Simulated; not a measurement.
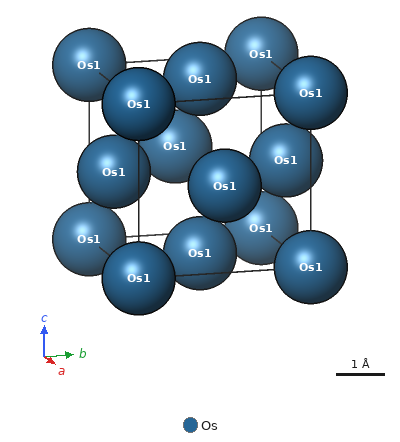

The structure (spheres-only view of the cell 4 times as large as that of the calculation, set on its symmetry axes, seen slightly off an axis; atoms are numbered from 1 in the order of the input).

**Os: one change and its effect**

System: Os (Fm-3m, 1 atom in the cell).
Method of the first run: DFT PBEsol, scalar-relativistic, plane waves, PAW, no spin polarisation.

The structure was made by swapping elements on the sites of another compound; it need not be a known phase. Text and figures count atoms from 1; the logs count them from 0 in places.

### The input, the first run
```yaml
crystal:
  lattice:
    - [0.0, 1.8810312788, 1.8810312788]
    - [1.8810312788, 0.0, 1.8810312788]
    - [1.8810312788, 1.8810312788, 0.0]
  atoms:
    - { symbol: Os, position: [0.0, 0.0, 0.0] }
basis:
  ecutwfc: 420
kpoints:
  mp_grid: { grid: [20, 20, 20] }
hamiltonian:
  xc: pbesol
scf:
  occupations: { method: gaussian, width: 0.1 }
output:
  forces: true
  stress: true
  eigenvalues: true
```

Launched with:
```bash
dft run input.yaml --threads 1 --pin off --max-ram 1331MiB --backend cpu --events-out ev --progress --plain --runs-dir out
```

Hardware: 1 thread of an x86-64 CPU, shared host.

### Output, shortened to warnings, some set-up lines, iterations and results (the first run)
```
Basis set: ecut = 420 eV, 259 PW (Γ), exchange–correlation on 36×36×36 points (8 copies of the dense FFT grid, shifted against one another)
Symmetry: 48 space group operations
k-points: 256 of 8000
Initial density: superposition of atomic densities (neutral atoms: chi_scale 0, normalization atom), corrected by the library's trained network
[...]
SCF iter   1: F=—  HF=-11250.874426 eV  |F-HF|=—  |Δ(HF+E_count)|=         —  Δρ=5.01e-3  dr2=5.59e-4  ethr=1.77e-3  ⟨swp⟩=5.0  Hψ=15452  notcnv=0
SCF iter   2: F=—  HF=-11250.874020 eV  |F-HF|=—  |Δ(HF+E_count)|=   4.06e-4  Δρ=2.46e-3  dr2=1.15e-4  ethr=3.49e-6  ⟨swp⟩=2.2  Hψ=6128  notcnv=0
SCF iter   3: F=—  HF=-11250.874163 eV  |F-HF|=—  |Δ(HF+E_count)|=   1.43e-4  Δρ=2.35e-4  dr2=1.40e-6  ethr=7.22e-7  ⟨swp⟩=1.9  Hψ=4024  notcnv=0
SCF iter   4: F=—  HF=-11250.874162 eV  |F-HF|=—  |Δ(HF+E_count)|=   7.97e-7  Δρ=2.51e-5  dr2=3.39e-8  ethr=8.75e-9  ⟨swp⟩=2.0  Hψ=4792  notcnv=0
SCF iter   5: F=-11250.874162 eV  HF=-11250.874162 eV  |F-HF|=3.73e-9  |Δ(HF+E_count)|=   8.52e-9  Δρ=8.03e-6  dr2=6.04e-9  ethr=2.12e-10  ⟨swp⟩=2.1  Hψ=4788  notcnv=0
SCF iter   6: F=-11250.874162 eV  HF=-11250.874162 eV  |F-HF|=1.82e-12  |Δ(HF+E_count)|=   2.01e-9  Δρ=4.78e-7  dr2=7.71e-12  ethr=3.78e-11  ⟨swp⟩=2.1  Hψ=9311  notcnv=0
SCF 1 converged in 6 iterations: F = -11250.874162 eV  dr2 = 7.71e-12
SCF converged after 6 iterations
Free energy (F): -11250.874162 eV
Harris-Foulkes:  -11250.874162 eV  (|F-HF|=1.82e-12)
Internal energy: -11250.869513 eV  (E = F + TS)
E sigma→0 (E₀):  -11250.871838 eV
Entropy (-TS):   -0.004650 eV (-4.650 meV/atom)
Fermi energy:    27.338647 eV
--- Per-component energies (eV) ---
  E_band       = -44.513056
  E_kinetic    = 564.917051
  E_local      = -736.498569  (includes V_loc(G=0)·N_el)
  E_nonlocal   = 1.941551
  E_hartree    = 311.460600
  E_xc         = -266.302899
  E_vxc        = -285.176718  (∫ρ·V_xc dr)
  E_paw        = -8880.364729  (= ΣΔE_a)
  E_vpaw       = -212.617470  (= ΣTr[D̂ρ^β])
  E_aug_tail   = -0.000063  (compensation charges beyond the density's cutoff)
  E_ewald      = -2246.270388
  E_core_change = 0.247933  (= ΣΔE_core)
  E_smearing   = -0.004650  (= −TS)
  E_closure    = 0.000000  (closes the sum)
  Σ components = -11250.874162   (vs F -11250.874162, Δ=0.00e0)
--- Forces (eV/Å), atoms counted from 1 ---
  atom   1  Os     0.00000000     0.00000000     0.00000000
  max |Σ_I F_I| component: 5.14e-32 eV/Å
--- Stress (GPa, compression-positive) ---
       21.915641      -0.000000      -0.000000
       -0.000000      21.915641      -0.000000
       -0.000000      -0.000000      21.915641
  P = ⅓ Tr σ = 21.9156 GPa (219.156 kbar)
```

The input of the second run differs as follows (lines with − go, lines with + come):
```diff
-  mp_grid: { grid: [20, 20, 20] }
+  mp_grid: { grid: [8, 8, 8] }
```

How does the second run compare with the first run?

The free energy of the second run is 17.6 meV per atom lower, which measures how much it depends on this numerical setting. The number of SCF iterations is the same. The irreducible k-points go from 256 to 29.

### Output, shortened to warnings, some set-up lines, iterations and results (the second run)
```
Basis set: ecut = 420 eV, 259 PW (Γ), exchange–correlation on 36×36×36 points (8 copies of the dense FFT grid, shifted against one another)
Symmetry: 48 space group operations
k-points: 29 of 512
Initial density: superposition of atomic densities (neutral atoms: chi_scale 0, normalization atom), corrected by the library's trained network
[...]
SCF iter   1: F=—  HF=-11250.893000 eV  |F-HF|=—  |Δ(HF+E_count)|=         —  Δρ=1.02e-2  dr2=3.10e-3  ethr=1.77e-3  ⟨swp⟩=5.0  Hψ=1769  notcnv=0
SCF iter   2: F=—  HF=-11250.891793 eV  |F-HF|=—  |Δ(HF+E_count)|=   1.21e-3  Δρ=4.60e-3  dr2=5.50e-4  ethr=1.93e-5  ⟨swp⟩=1.2  Hψ=586  notcnv=0
SCF iter   3: F=—  HF=-11250.891806 eV  |F-HF|=—  |Δ(HF+E_count)|=   1.24e-5  Δρ=3.67e-4  dr2=4.90e-6  ethr=3.44e-6  ⟨swp⟩=1.0  Hψ=341  notcnv=0
SCF iter   4: F=—  HF=-11250.891801 eV  |F-HF|=—  |Δ(HF+E_count)|=   4.64e-6  Δρ=8.94e-5  dr2=3.87e-7  ethr=3.06e-8  ⟨swp⟩=2.8  Hψ=571  notcnv=0
SCF iter   5: F=-11250.891801 eV  HF=-11250.891801 eV  |F-HF|=1.26e-8  |Δ(HF+E_count)|=   9.86e-8  Δρ=1.64e-5  dr2=2.09e-8  ethr=2.42e-9  ⟨swp⟩=2.2  Hψ=481  notcnv=0
SCF iter   6: F=-11250.891801 eV  HF=-11250.891801 eV  |F-HF|=5.73e-10  |Δ(HF+E_count)|=   4.38e-9  Δρ=3.67e-6  dr2=1.02e-9  ethr=1.31e-10  ⟨swp⟩=2.4  Hψ=1119  notcnv=0
SCF 1 converged in 6 iterations: F = -11250.891801 eV  dr2 = 1.02e-9
SCF converged after 6 iterations
Free energy (F): -11250.891801 eV
Harris-Foulkes:  -11250.891801 eV  (|F-HF|=5.73e-10)
Internal energy: -11250.884351 eV  (E = F + TS)
E sigma→0 (E₀):  -11250.888076 eV
Entropy (-TS):   -0.007451 eV (-7.451 meV/atom)
Fermi energy:    27.063300 eV
--- Per-component energies (eV) ---
  E_band       = -44.622042
  E_kinetic    = 564.804676
  E_local      = -736.297798  (includes V_loc(G=0)·N_el)
  E_nonlocal   = 1.917017
  E_hartree    = 311.353795
  E_xc         = -266.294098
  E_vxc        = -285.165598  (∫ρ·V_xc dr)
  E_paw        = -8880.345426  (= ΣΔE_a)
  E_vpaw       = -212.588844  (= ΣTr[D̂ρ^β])
  E_aug_tail   = -0.000063  (compensation charges beyond the density's cutoff)
  E_ewald      = -2246.270388
  E_core_change = 0.247933  (= ΣΔE_core)
  E_smearing   = -0.007451  (= −TS)
  E_closure    = 0.000000  (closes the sum)
  Σ components = -11250.891801   (vs F -11250.891801, Δ=0.00e0)
--- Forces (eV/Å), atoms counted from 1 ---
  atom   1  Os    -0.00000000     0.00000000     0.00000000
  max |Σ_I F_I| component: 2.26e-32 eV/Å
--- Stress (GPa, compression-positive) ---
       21.836028      -0.000000      -0.000000
        0.000000      21.836028       0.000000
        0.000000       0.000000      21.836028
  P = ⅓ Tr σ = 21.8360 GPa (218.360 kbar)
```

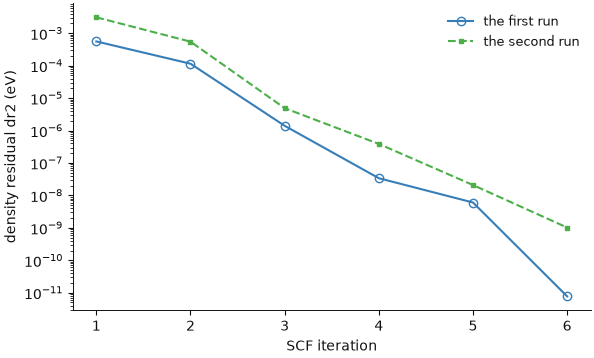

Convergence of the two runs: density residual dr2 against the SCF iteration. The first run takes 6 iterations in all, and the second run takes 6.

### The two runs side by side

```tsv
quantity	the first run	the second run
outcome	converged	converged
free energy per atom (eV)	−11250.8742	−11250.8918
energy per atom, smearing taken to zero (eV)	−11250.8718	−11250.8881
gap on the mesh (eV)	0.00	0.00
pressure (GPa)	21.92	21.84
largest force (eV/Å)	0.000	0.000
SCF iterations	6	6
irreducible k-points	256	29
plane waves at Γ	259	259
wall time (shared host)	5.3 s	1.3 s
```

For both runs: Spin–orbit coupling is left out, which matters for Os. The cell is under a pressure of 22 GPa at this level, so it is not at its volume of zero pressure.
